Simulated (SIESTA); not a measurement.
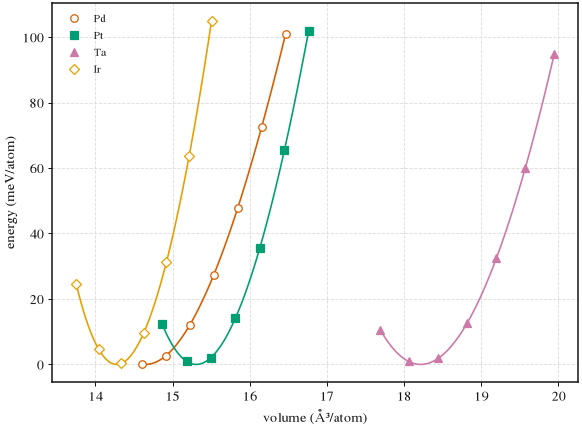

The picture above shows the energy against volume, with one curve for each element, for Ir, Pd, Pt and Ta (all in space group P6_3/mmc (No. 194)).

Computed with SIESTA 5.4.2: DFT in numerical atomic orbitals with pseudopotentials, no spin polarisation; energies at scaled volumes of the given cell, shape and fractions fixed, counted from the fit's minimum, third-order Birch-Murnaghan fit. Level: PBEsol.

- occupations: Fermi–Dirac
- smearing width: 0.05 eV
- potentials: PseudoDojo 0.4 standard, converted to PSML, two zetas on semicore shells

Settings that differ: Pd: k mesh 11×11×6; Pt: k mesh 11×11×6; Ta: k mesh 11×11×5; Ir: k mesh 11×11×6.

Question: Order the curves by fitted equilibrium volume, smallest first.

Answer: Ir 14.275, Pd 14.651, Pt 15.306, Ta 18.215 Å³/atom.

Question: Order the curves by fitted bulk modulus, smallest first.

Answer: Pd 189.2, Ta 214.4, Pt 289.8, Ir 377.5 GPa.

Caveats: the fit and the printed pressures may not fully agree, or the minimum may lie near the end of the range (Pd); mulliken charges of long orbitals; potentials made for another functional (Ir); short basis over semicore shells (Pt, Ta, Ir); spin-orbit coupling left out, heavy elements (Pt); valence orbitals made in semicore potential (Ir); the atomic fractions, and in a volume scan the shape, are frozen while scaling, which makes layered, chain and framework solids too stiff.

Timing: 4 timed runs behind this (PBEsol equation of state; inputs of 2 atoms) needed 4.8 to 8.9 min of wall time each, on one thread of various Arm Neoverse and Intel Xeon processors. The hosts were shared with other jobs, which can slow a run.
